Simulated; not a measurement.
## From SiO₂ to SnO₂

System: SiO₂ (P4₂/mnm, 6 atoms in the cell).
Method of run A: DFT r2SCAN, scalar-relativistic, plane waves, PAW, no spin polarisation.
System of run B: SnO₂ (6 atoms in the cell).

On run A: The structure was made by swapping elements on the sites of another compound; it need not be a known phase. On run B: The structure derives from a Materials Project entry. Text and figures count atoms from 1; the logs count them from 0 in places.

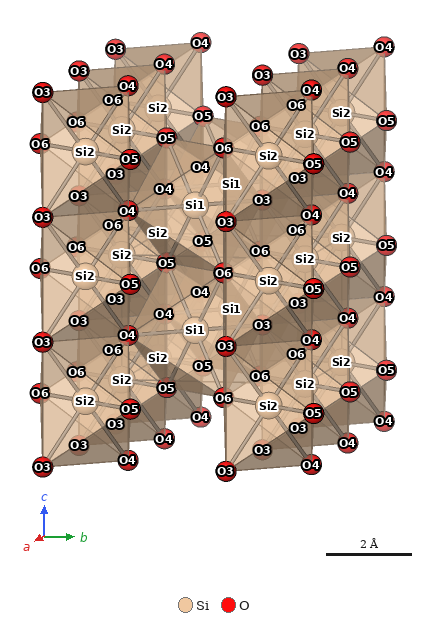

Fig. 1: The input geometry (polyhedral view of the cell of the calculation, repeated 2 × 1 × 2, seen slightly off an axis; polyhedra are completed across the faces of the cell; atoms are numbered from 1 in the order of the input). An atom can appear more than once, as a periodic image.

## Input, run A
```yaml
crystal:
  lattice:
    - [4.448512594, 0.0, 0.0]
    - [0.0, 4.448512594, 0.0]
    - [0.0, 0.0, 2.9922861117]
  atoms:
    - { symbol: Si, position: [0.5, 0.5, 0.5] }
    - { symbol: Si, position: [0.0, 0.0, 0.0] }
    - { symbol: O, position: [0.1940616415, 0.8059383585, 0.5] }
    - { symbol: O, position: [0.8059383585, 0.1940616415, 0.5] }
    - { symbol: O, position: [0.3059383585, 0.3059383585, 0.0] }
    - { symbol: O, position: [0.6940616415, 0.6940616415, 0.0] }
basis:
  ecutwfc: 500
kpoints:
  mp_grid: { grid: [4, 4, 6] }
hamiltonian:
  xc: r2scan
scf:
  occupations: { method: gaussian, width: 0.1 }
output:
  forces: true
  stress: true
  eigenvalues: true
```

Command:
```bash
dft run input.yaml --threads 2 --pin off --max-ram 5120MiB --backend cpu --events-out ev --progress --plain --runs-dir out
```

Hardware: 2 threads of Intel Xeon (Sapphire Rapids), 32 GiB of memory available, shared host.

## Output, shortened to warnings, some set-up lines, iterations and results (run A)
```
Basis set: ecut = 500 eV, 1511 PW (Γ), exchange–correlation on 144×144×96 points (64 copies of the dense FFT grid, shifted against one another)
Symmetry: 16 space group operations
k-points: 24 of 96
Initial density: superposition of atomic densities (neutral atoms: chi_scale 0, normalization atom), corrected by the library's trained network
[...]
SCF iter   1: F=—  HF=-3556.612195 eV  |F-HF|=—  |Δ(HF+E_count)|=         —  Δρ=1.04e-2  dr2=7.29e-2  dr2_τ=2.60e-1  ethr=1.77e-3  ⟨swp⟩=5.9  Hψ=2790  notcnv=0  defer=1
SCF iter   2: F=—  HF=-3556.772654 eV  |F-HF|=—  |Δ(HF+E_count)|=   1.60e-1  Δρ=6.37e-3  dr2=9.15e-3  dr2_τ=2.13e-3  ethr=2.28e-4  ⟨swp⟩=2.0  Hψ=1206  notcnv=0  defer=42
SCF iter   3: F=—  HF=-3556.772753 eV  |F-HF|=—  |Δ(HF+E_count)|=   9.94e-5  Δρ=2.03e-3  dr2=1.69e-3  dr2_τ=1.67e-4  ethr=2.86e-5  ⟨swp⟩=2.5  Hψ=857  notcnv=0  defer=18
SCF iter   4: F=—  HF=-3556.772740 eV  |F-HF|=—  |Δ(HF+E_count)|=   1.29e-5  Δρ=4.04e-4  dr2=7.48e-5  dr2_τ=5.23e-6  ethr=5.29e-6  ⟨swp⟩=2.1  Hψ=738  notcnv=0  defer=18
SCF iter   5: F=—  HF=-3556.772721 eV  |F-HF|=—  |Δ(HF+E_count)|=   1.96e-5  Δρ=1.08e-4  dr2=5.73e-6  dr2_τ=3.36e-7  ethr=2.34e-7  ⟨swp⟩=2.0  Hψ=778  notcnv=0  defer=18
SCF iter   6: F=—  HF=-3556.772722 eV  |F-HF|=—  |Δ(HF+E_count)|=   1.43e-6  Δρ=3.30e-5  dr2=5.79e-7  dr2_τ=1.21e-8  ethr=1.79e-8  ⟨swp⟩=2.9  Hψ=916  notcnv=0  defer=18
SCF iter   7: F=-3556.772722 eV  HF=-3556.772722 eV  |F-HF|=8.86e-10  |Δ(HF+E_count)|=   6.34e-8  Δρ=3.41e-6  dr2=5.46e-9  dr2_τ=1.95e-10  ethr=3.13e-10  ⟨swp⟩=9.2  Hψ=2611  …
SCF 1 converged in 7 iterations: F = -3556.772722 eV  dr2 = 5.46e-9
SCF converged after 7 iterations
Free energy (F): -3556.772722 eV
Harris-Foulkes:  -3556.772722 eV  (|F-HF|=8.86e-10)
Internal energy: -3556.772722 eV  (E = F + TS)
E sigma→0 (E₀):  -3556.772722 eV
Fermi energy:    7.940695 eV
--- Per-component energies (eV) ---
  E_band       = -33.362028
  E_kinetic    = 783.780784
  E_local      = -1367.528864  (includes V_loc(G=0)·N_el)
  E_nonlocal   = 225.750361
  E_hartree    = 482.385328
  E_xc         = -393.844910
  E_vxc        = -520.572770  (∫ρ·V_xc dr)
  E_paw        = -1677.385087  (= ΣΔE_a)
  E_vpaw       = -151.636384  (= ΣTr[D̂ρ^β])
  E_aug_tail   = 0.004136  (compensation charges beyond the density's cutoff)
  E_vtau       = 32.072511  (kinetic-family band-sum trace: ∫τ·v_τ [+ j·A + Jᵃ·Aᵃ] dr)
  E_ewald      = -1609.653841
  E_core_change = -0.280630  (= ΣΔE_core)
  E_smearing   = -0.000000  (= −TS)
  E_closure    = -0.000000  (closes the sum)
  Σ components = -3556.772722   (vs F -3556.772722, Δ=0.00e0)
--- Forces (eV/Å), atoms counted from 1 ---
  atom   1  Si     0.00000000    -0.00000000     0.00000000
  atom   2  Si    -0.00000000    -0.00000000    -0.00000000
  atom   3  O     -0.37211919     0.37211919    -0.00000000
  atom   4  O      0.37211919    -0.37211919     0.00000000
  atom   5  O      0.37211919     0.37211919     0.00000000
  atom   6  O     -0.37211919    -0.37211919    -0.00000000
  max |Σ_I F_I| component: 1.11e-16 eV/Å
--- Stress (GPa, compression-positive) ---
      -41.270833       0.000000       0.000000
        0.000000     -41.270833       0.000000
        0.000000       0.000000     -65.798417
  P = ⅓ Tr σ = -49.4467 GPa (-494.467 kbar)
```

For run B the input was changed thus:
```diff
-    - [4.448512594, 0.0, 0.0]
-    - [0.0, 4.448512594, 0.0]
-    - [0.0, 0.0, 2.9922861117]
+    - [4.764818045, 0.0, 0.0]
+    - [0.0, 4.764818045, 0.0]
+    - [0.0, 0.0, 3.20749977]
-    - { symbol: Si, position: [0.5, 0.5, 0.5] }
-    - { symbol: Si, position: [0.0, 0.0, 0.0] }
-    - { symbol: O, position: [0.1940616415, 0.8059383585, 0.5] }
-    - { symbol: O, position: [0.8059383585, 0.1940616415, 0.5] }
-    - { symbol: O, position: [0.3059383585, 0.3059383585, 0.0] }
-    - { symbol: O, position: [0.6940616415, 0.6940616415, 0.0] }
+    - { symbol: Sn, position: [0.5, 0.5, 0.5] }
+    - { symbol: Sn, position: [0.0, 0.0, 0.0] }
+    - { symbol: O, position: [0.1940277, 0.8059723, 0.5] }
+    - { symbol: O, position: [0.8059723, 0.1940277, 0.5] }
+    - { symbol: O, position: [0.3059723, 0.3059723, 0.0] }
+    - { symbol: O, position: [0.6940277, 0.6940277, 0.0] }
```

How does run B compare with run A?

The total energies belong to different systems, so their difference says nothing on which is more stable or more accurate. The gap on the mesh goes from 2.42 to 1.72 eV. The pressure goes from −49.45 to −0.93 GPa. The largest force goes from 0.526 to 0.008 eV/Å. The volume per atom goes from 9.87 to 12.14 Å³. The number of SCF iterations is the same. The plane waves at Γ go from 1511 to 1883.

## Output, shortened to warnings, some set-up lines, iterations and results (run B)
```
Basis set: ecut = 500 eV, 1883 PW (Γ), exchange–correlation on 144×144×96 points (64 copies of the dense FFT grid, shifted against one another)
Symmetry: 16 space group operations
k-points: 24 of 96
Initial density: superposition of atomic densities (neutral atoms: chi_scale 0, normalization atom), corrected by the library's trained network
[...]
SCF iter   1: F=—  HF=-14352.323652 eV  |F-HF|=—  |Δ(HF+E_count)|=         —  Δρ=1.03e-2  dr2=5.66e-2  dr2_τ=2.66e-1  ethr=1.77e-3  ⟨swp⟩=5.8  Hψ=3326  notcnv=0  defer=1
SCF iter   2: F=—  HF=-14352.427084 eV  |F-HF|=—  |Δ(HF+E_count)|=   1.03e-1  Δρ=6.11e-3  dr2=1.50e-2  dr2_τ=1.01e-3  ethr=1.09e-4  ⟨swp⟩=2.0  Hψ=1445  notcnv=0  defer=42
SCF iter   3: F=—  HF=-14352.426110 eV  |F-HF|=—  |Δ(HF+E_count)|=   9.74e-4  Δρ=8.44e-4  dr2=4.87e-4  dr2_τ=1.02e-4  ethr=2.88e-5  ⟨swp⟩=1.0  Hψ=726  notcnv=0  defer=18
SCF iter   4: F=—  HF=-14352.426184 eV  |F-HF|=—  |Δ(HF+E_count)|=   7.47e-5  Δρ=2.78e-4  dr2=4.10e-5  dr2_τ=4.14e-6  ethr=9.36e-7  ⟨swp⟩=2.1  Hψ=1096  notcnv=0  defer=18
SCF iter   5: F=—  HF=-14352.426189 eV  |F-HF|=—  |Δ(HF+E_count)|=   4.57e-6  Δρ=1.20e-4  dr2=1.22e-5  dr2_τ=7.12e-7  ethr=7.88e-8  ⟨swp⟩=2.1  Hψ=1147  notcnv=0  defer=18
SCF iter   6: F=—  HF=-14352.426186 eV  |F-HF|=—  |Δ(HF+E_count)|=   2.79e-6  Δρ=5.52e-5  dr2=2.35e-6  dr2_τ=7.23e-8  ethr=2.34e-8  ⟨swp⟩=2.3  Hψ=1305  notcnv=0  defer=18
SCF iter   7: F=-14352.426186 eV  HF=-14352.426186 eV  |F-HF|=6.76e-9  |Δ(HF+E_count)|=   5.85e-7  Δρ=6.13e-6  dr2=2.48e-8  dr2_τ=1.66e-9  ethr=1.92e-10  ⟨swp⟩=7.9  Hψ=3799  …
SCF 1 converged in 7 iterations: F = -14352.426186 eV  dr2 = 2.48e-8
SCF converged after 7 iterations
Free energy (F): -14352.426186 eV
Harris-Foulkes:  -14352.426186 eV  (|F-HF|=6.76e-9)
Internal energy: -14352.426186 eV  (E = F + TS)
E sigma→0 (E₀):  -14352.426186 eV
Fermi energy:    9.678321 eV
--- Per-component energies (eV) ---
  E_band       = -168.019020
  E_kinetic    = 1085.137023
  E_local      = -2892.736819  (includes V_loc(G=0)·N_el)
  E_nonlocal   = 131.457837
  E_hartree    = 1504.274061
  E_xc         = -1035.649175
  E_vxc        = -622.466383  (∫ρ·V_xc dr)
  E_paw        = -8986.136827  (= ΣΔE_a)
  E_vpaw       = -917.266759  (= ΣTr[D̂ρ^β])
  E_aug_tail   = 0.003945  (compensation charges beyond the density's cutoff)
  E_vtau       = 39.300121  (kinetic-family band-sum trace: ∫τ·v_τ [+ j·A + Jᵃ·Aᵃ] dr)
  E_ewald      = -4160.119106
  E_core_change = 1.342876  (= ΣΔE_core)
  E_smearing   = -0.000000  (= −TS)
  E_closure    = 0.000000  (closes the sum)
  Σ components = -14352.426186   (vs F -14352.426186, Δ=0.00e0)
--- Forces (eV/Å), atoms counted from 1 ---
  atom   1  Sn     0.00000000     0.00000000     0.00000000
  atom   2  Sn     0.00000000    -0.00000000     0.00000000
  atom   3  O     -0.00590249     0.00590249     0.00000000
  atom   4  O      0.00590249    -0.00590249     0.00000000
  atom   5  O      0.00590249     0.00590249     0.00000000
  atom   6  O     -0.00590249    -0.00590249     0.00000000
  max |Σ_I F_I| component: 2.60e-18 eV/Å
--- Stress (GPa, compression-positive) ---
       -0.768052       0.000000       0.000000
        0.000000      -0.768052       0.000000
        0.000000       0.000000      -1.256133
  P = ⅓ Tr σ = -0.9307 GPa (-9.307 kbar)
```

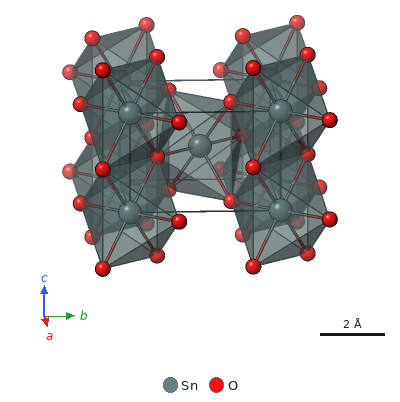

Fig. 2: The input structure of run B (polyhedral view of the cell of the calculation, seen at an oblique angle; polyhedra are completed across the faces of the cell). An atom can appear more than once, as a periodic image.

## The two runs side by side

```tsv
quantity	run A	run B
outcome	converged	converged
free energy per atom (eV)	−592.7955	−2392.0710
gap on the mesh (eV)	2.42	1.72
pressure (GPa)	−49.45	−0.93
volume per atom (Å³)	9.87	12.14
largest force (eV/Å)	0.526	0.008
SCF iterations	7	7
irreducible k-points	24	24
plane waves at Γ	1511	1883
wall time (shared host)	1.8 s	4.4 s
```

For run A: The cell is under a tension of 49 GPa at this level, so it is not at its volume of zero pressure.
